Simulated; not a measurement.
## Co$_{3}$Si: geometry relaxation (part 3 of 3)

Continued. System: Co$_{3}$Si (8 atoms in the cell). Method: DFT r2SCAN, scalar-relativistic, plane waves, PAW, spin-polarised; cutoff 500 eV, 12×12×10 k-mesh, Gaussian smearing of 0.1 eV, collinear spins. The structure derives from a Materials Project entry.

Geometry of the input (Å; fractional positions):
```
4.9765  0.0000  0.0000
-2.4882  4.3097  0.0000
0.0000  0.0000  3.9728
Co 0.1675  0.3349  0.7500
Co 0.6651  0.8325  0.7500
Co 0.1675  0.8325  0.7500
Co 0.8325  0.6651  0.2500
Co 0.3349  0.1675  0.2500
Co 0.8325  0.1675  0.2500
Si 0.6667  0.3333  0.7500
Si 0.3333  0.6667  0.2500
```

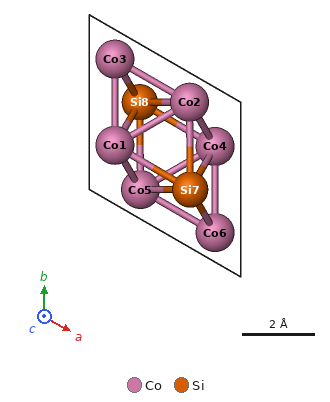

**Figure 1.** The geometry at step 5 of the log (ball-and-stick view of the cell of the calculation, along the c axis; atoms are numbered from 1 in the order of the input).

Output, continued
```
  k-point 2 ↑: bands = ["-81.5626", "-81.5334", "-81.5230", "-81.5230", "-81.5088", "-81.5088", "-43.7213", "-43.6452", "-43.6452", "-43.6064", "-43.5613", "-43.5613", "-43.5524", "-43.5308", "-43.3710", "-43.3710", "-43.3497", "-43.3497", "-43.0726", "-43.0726", "-43.0325", "-43.0325", "-43.0021", "-42.9398", "5.8856", "9.1357", "12.3286", "12.5126", "12.8470", "13.0059", "13.0059", "13.0518", "13.0518", "13.7661", "13.7661", "13.8744", "13.8744", "13.9809", "14.6688", "15.2012", "15.2128", "15.2128", "15.3537", "15.3537", "15.6754", "16.0701", "16.0701", "16.0738", "16.0738", "16.4502", "16.4502", "16.5576", "16.5576", "16.9301", "16.9805", "17.4674", "17.5709", "17.7743", "17.7743", "18.2216", "18.9557", "18.9557", "21.4225", "22.5732", "23.9491", "23.9491", "24.5195", "24.5195", "25.0806", "27.9574", "27.9574", "28.1169"]
  k-point 113 ↓: bands = ["-79.2794", "-79.2794", "-79.2729", "-79.2729", "-79.2585", "-79.2585", "-41.2461", "-41.2461", "-41.2286", "-41.2286", "-41.2048", "-41.2048", "-41.1470", "-41.1470", "-41.1395", "-41.1395", "-41.0958", "-41.0958", "-41.0693", "-41.0693", "-41.0485", "-41.0485", "-41.0155", "-41.0155", "8.5640", "8.5640", "10.7627", "10.7627", "12.0279", "12.0279", "14.5098", "14.5098", "14.6461", "14.6461", "15.6231", "15.6231", "15.7352", "15.7352", "16.1558", "16.1558", "16.4559", "16.4559", "16.9546", "16.9546", "17.2043", "17.2043", "17.6007", "17.6007", "17.9756", "17.9756", "18.3293", "18.3293", "18.7072", "18.7072", "18.9613", "18.9613", "19.0844", "19.0844", "19.1225", "19.1225", "21.7393", "21.7393", "23.4794", "23.4794", "24.3803", "24.3803", "27.6930", "27.6930", "28.2697", "28.2697", "29.6014", "29.6014"]
--- Relaxed structure (6 steps of the walk, 5 accepted, 2 SCFs on fresh bases) ---
  F+E_penalty+E_count = -32068.63537151 eV   max|allowed force component| = 1.187e-3 eV/Å   (the final SCF, on the basis selected at the relaxed cell)
  cell:  # Å, volume = 84.6836 Å³
    - [4.90899361587025, 1.6335533659116778e-34, -7.202439928152174e-19]
    - [-2.454496807935125, 4.251313178359265, 3.6012199640760786e-19]
    - [-5.749820402942344e-19, -8.11434519587764e-34, 4.057735512425345]
  atoms:
    - { symbol: Co, position: [0.16889258505567836, 0.3377851701113567, 0.7499999999999999] }
    - { symbol: Co, position: [0.6622148298886433, 0.8311074149443217, 0.7499999999999999] }
    - { symbol: Co, position: [0.16889258505567828, 0.8311074149443217, 0.7499999999999999] }
    - { symbol: Co, position: [0.8311074149443218, 0.6622148298886433, 0.25] }
    - { symbol: Co, position: [0.3377851701113568, 0.16889258505567836, 0.25] }
    - { symbol: Co, position: [0.831107414944322, 0.16889258505567836, 0.25] }
    - { symbol: Si, position: [0.6666666666666666, 0.3333333333333334, 0.7499999999999999] }
    - { symbol: Si, position: [0.3333333333333334, 0.6666666666666667, 0.25] }
--- Löwdin populations: 8 sites ---
  site symbol       q [e]    m [muB]
     0     Co     16.6015     1.4078
     1     Co     16.6015     1.4078
     2     Co     16.6015     1.4078
     3     Co     16.6015     1.4078
     4     Co     16.6015     1.4078
     5     Co     16.6015     1.4078
     6     Si      4.5224    -0.1297
     7     Si      4.5224    -0.1297
  spilling = 0.012239 (of n_electrons = 110.000000)
```

File populations.tsv
```
# site	symbol	l	j	q_up	q_dn
# orbitals = lowdin
# n_electrons = 110.000000
# spilling = 0.012239
0	Co	0_3S	-	0.989339	0.989837
0	Co	0_4S	-	0.355289	0.371776
0	Co	1_3P	-	2.997921	2.997999
0	Co	2_3D	-	4.662109	3.237219
1	Co	0_3S	-	0.989339	0.989837
1	Co	0_4S	-	0.355289	0.371776
1	Co	1_3P	-	2.997921	2.997999
1	Co	2_3D	-	4.662109	3.237219
2	Co	0_3S	-	0.989339	0.989837
2	Co	0_4S	-	0.355289	0.371776
2	Co	1_3P	-	2.997921	2.997999
2	Co	2_3D	-	4.662109	3.237219
3	Co	0_3S	-	0.989339	0.989837
3	Co	0_4S	-	0.355289	0.371776
3	Co	1_3P	-	2.997921	2.997999
3	Co	2_3D	-	4.662109	3.237219
4	Co	0_3S	-	0.989339	0.989837
4	Co	0_4S	-	0.355289	0.371776
4	Co	1_3P	-	2.997921	2.997999
4	Co	2_3D	-	4.662109	3.237219
5	Co	0_3S	-	0.989339	0.989837
5	Co	0_4S	-	0.355289	0.371776
5	Co	1_3P	-	2.997921	2.997999
5	Co	2_3D	-	4.662109	3.237219
6	Si	0_3S	-	0.678951	0.678667
6	Si	1_3P	-	1.517404	1.647340
7	Si	0_3S	-	0.678951	0.678667
7	Si	1_3P	-	1.517404	1.647340
```

Trajectory as extended XYZ (Å, eV, eV/Å), 8 frames, from step=1 to step=8
```
8
Lattice="4.9765 0.0000 0.0000 -2.4882 4.3098 0.0000 0.0000 0.0000 3.9728" Properties=species:S:1:pos:R:3:forces:R:3 step=1 energy=-32068.56467 pressure_GPa=-1.54
Co    0.0000    1.4435    2.9796    0.0000   0.2919   0.0000
Co    1.2381    3.5880    2.9796   -0.2528  -0.1460   0.0000
Co   -1.2381    3.5880    2.9796    0.2528  -0.1460   0.0000
Co    2.4882    2.8662    0.9932    0.0000  -0.2919   0.0000
Co    1.2501    0.7218    0.9932    0.2528   0.1460   0.0000
Co    3.7263    0.7218    0.9932   -0.2528   0.1460   0.0000
Si    2.4882    1.4366    2.9796    0.0000   0.0000   0.0000
Si    0.0000    2.8732    0.9932    0.0000   0.0000   0.0000
8
Lattice="4.9490 0.0000 0.0000 -2.4745 4.2859 0.0000 0.0000 0.0000 4.0005" Properties=species:S:1:pos:R:3:forces:R:3 step=2 energy=-32068.60758 pressure_GPa=-0.67
Co    0.0000    1.4410    3.0003    0.0000   0.1718   0.0000
Co    1.2265    3.5654    3.0003   -0.1488  -0.0859   0.0000
Co   -1.2265    3.5654    3.0003    0.1488  -0.0859   0.0000
Co    2.4745    2.8449    1.0001    0.0000  -0.1718   0.0000
Co    1.2480    0.7205    1.0001    0.1488   0.0859   0.0000
Co    3.7010    0.7205    1.0001   -0.1488   0.0859   0.0000
Si    2.4745    1.4286    3.0003    0.0000   0.0000   0.0000
Si    0.0000    2.8573    1.0001    0.0000   0.0000   0.0000
8
Lattice="4.9022 0.0000 0.0000 -2.4511 4.2454 0.0000 0.0000 0.0000 4.0681" Properties=species:S:1:pos:R:3:forces:R:3 step=3 energy=-32068.63459 pressure_GPa=0.11
Co    0.0000    1.4352    3.0511    0.0000  -0.0330   0.0000
Co    1.2081    3.5278    3.0511    0.0286   0.0165   0.0000
Co   -1.2081    3.5278    3.0511   -0.0286   0.0165   0.0000
Co    2.4511    2.8102    1.0170    0.0000   0.0330   0.0000
Co    1.2430    0.7176    1.0170   -0.0286  -0.0165   0.0000
Co    3.6592    0.7176    1.0170    0.0286  -0.0165   0.0000
Si    2.4511    1.4151    3.0511    0.0000   0.0000   0.0000
Si    0.0000    2.8303    1.0170    0.0000   0.0000   0.0000
8
Lattice="4.9093 0.0000 0.0000 -2.4546 4.2516 0.0000 0.0000 0.0000 4.0576" Properties=species:S:1:pos:R:3:forces:R:3 step=4 energy=-32068.63544 pressure_GPa=-0.03
Co    0.0000    1.4360    3.0432    0.0000   0.0030   0.0000
Co    1.2110    3.5335    3.0432   -0.0026  -0.0015   0.0000
Co   -1.2110    3.5335    3.0432    0.0026  -0.0015   0.0000
Co    2.4546    2.8155    1.0144    0.0000  -0.0030   0.0000
Co    1.2437    0.7180    1.0144    0.0026   0.0015   0.0000
Co    3.6656    0.7180    1.0144   -0.0026   0.0015   0.0000
Si    2.4546    1.4172    3.0432    0.0000   0.0000   0.0000
Si    0.0000    2.8344    1.0144    0.0000   0.0000   0.0000
8
Lattice="4.9093 0.0000 0.0000 -2.4546 4.2516 0.0000 0.0000 0.0000 4.0576" Properties=species:S:1:pos:R:3:forces:R:3 step=5 energy=-32068.63537 pressure_GPa=-0.03
Co    0.0000    1.4360    3.0432    0.0000   0.0029   0.0000
Co    1.2110    3.5335    3.0432   -0.0025  -0.0015   0.0000
Co   -1.2110    3.5335    3.0432    0.0025  -0.0015   0.0000
Co    2.4546    2.8155    1.0144    0.0000  -0.0029   0.0000
Co    1.2437    0.7180    1.0144    0.0025   0.0015   0.0000
Co    3.6656    0.7180    1.0144   -0.0025   0.0015   0.0000
Si    2.4546    1.4172    3.0432    0.0000   0.0000   0.0000
Si    0.0000    2.8344    1.0144    0.0000   0.0000   0.0000
8
Lattice="4.9090 0.0000 0.0000 -2.4545 4.2513 0.0000 0.0000 0.0000 4.0575" Properties=species:S:1:pos:R:3:forces:R:3 step=6 energy=-32068.63537 pressure_GPa=-0.00 accepted=F
Co    0.0000    1.4364    3.0431    0.0000  -0.0078   0.0000
Co    1.2105    3.5331    3.0431    0.0067   0.0039   0.0000
Co   -1.2105    3.5331    3.0431   -0.0067   0.0039   0.0000
Co    2.4545    2.8149    1.0144    0.0000   0.0078   0.0000
Co    1.2440    0.7182    1.0144   -0.0067  -0.0039   0.0000
Co    3.6651    0.7182    1.0144    0.0067  -0.0039   0.0000
Si    2.4545    1.4171    3.0431    0.0000   0.0000   0.0000
Si    0.0000    2.8342    1.0144    0.0000   0.0000   0.0000
8
Lattice="4.9090 0.0000 0.0000 -2.4545 4.2513 0.0000 0.0000 0.0000 4.0577" Properties=species:S:1:pos:R:3:forces:R:3 step=7 energy=-32068.63538 pressure_GPa=-0.01
Co    0.0000    1.4360    3.0433    0.0000   0.0012   0.0000
Co    1.2109    3.5333    3.0433   -0.0010  -0.0006   0.0000
Co   -1.2109    3.5333    3.0433    0.0010  -0.0006   0.0000
Co    2.4545    2.8153    1.0144    0.0000  -0.0012   0.0000
Co    1.2436    0.7180    1.0144    0.0010   0.0006   0.0000
Co    3.6654    0.7180    1.0144   -0.0010   0.0006   0.0000
Si    2.4545    1.4171    3.0433    0.0000   0.0000   0.0000
Si    0.0000    2.8342    1.0144    0.0000   0.0000   0.0000
8
Lattice="4.9090 0.0000 0.0000 -2.4545 4.2513 0.0000 0.0000 0.0000 4.0577" Properties=species:S:1:pos:R:3:forces:R:3 step=8 energy=-32068.63537 pressure_GPa=-0.01
Co    0.0000    1.4360    3.0433    0.0000   0.0012   0.0000
Co    1.2109    3.5333    3.0433   -0.0010  -0.0006   0.0000
Co   -1.2109    3.5333    3.0433    0.0010  -0.0006   0.0000
Co    2.4545    2.8153    1.0144    0.0000  -0.0012   0.0000
Co    1.2436    0.7180    1.0144    0.0010   0.0006   0.0000
Co    3.6654    0.7180    1.0144   -0.0010   0.0006   0.0000
Si    2.4545    1.4171    3.0433    0.0000   0.0000   0.0000
Si    0.0000    2.8342    1.0144    0.0000   0.0000   0.0000
```

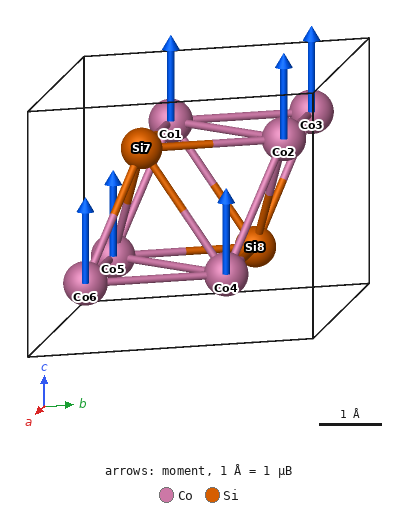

**Figure 2.** Magnetic moments of the sites as blue arrows (ball-and-stick view of the cell of the calculation, seen slightly off an axis; atoms are numbered from 1 in the order of the input); small moments hardly show. The run is collinear, so the axis drawn is arbitrary. Site moments: all 6 Co atoms (1.43 μB); Si7, Si8 (−0.08 μB). They are counted near the atoms and needn't add up to the moment of the cell.

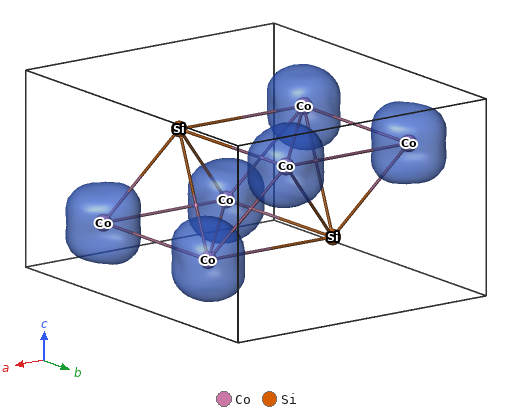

**Figure 3.** Isosurface of the spin density at +0.15 e/Å³ (blue), seen at an oblique angle. Sticks mark near contacts. The outline is the cell set on symmetry axes. The cell of the calculation (8 atoms) carries 7.9 μB net. The fields are those of the smooth PAW valence density.

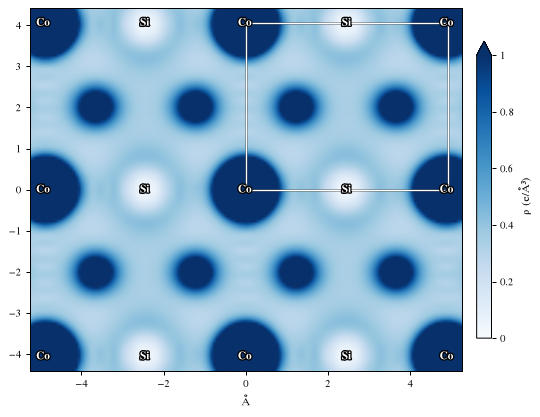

**Figure 4.** Valence electron density on the (010) plane of the conventional cell. Co–Si (2.45 Å): ρ at the midpoint is about 0.38 e/Å³. Away from the nuclei the density in this plane falls to 0.28 e/Å³ at its lowest.

Summary

- outcome: converged
- space group (tolerance 0.01 Å): P6₃/mmc (194)
- electrons treated: 110
- free energy: −32068.6354 eV
- Fermi energy: 18.348 eV
- gap on the k-point mesh: none (metallic)
- net moment of the cell: 7.88 μB
- integrated absolute moment: 9.36 μB
- pressure: −0.01 GPa
- final volume: 84.68 Å³
- largest force (length of the vector) at the end: 0.001 eV/Å
- final cell: a = 4.909 Å, b = 4.909 Å, c = 4.058 Å, α = 90.00°, β = 90.00°, γ = 120.00°
- wall time: 4.9 min (CPU time 9.6 min)
- peak memory: 1.6 GiB

The electronic state found may not be the lowest one.
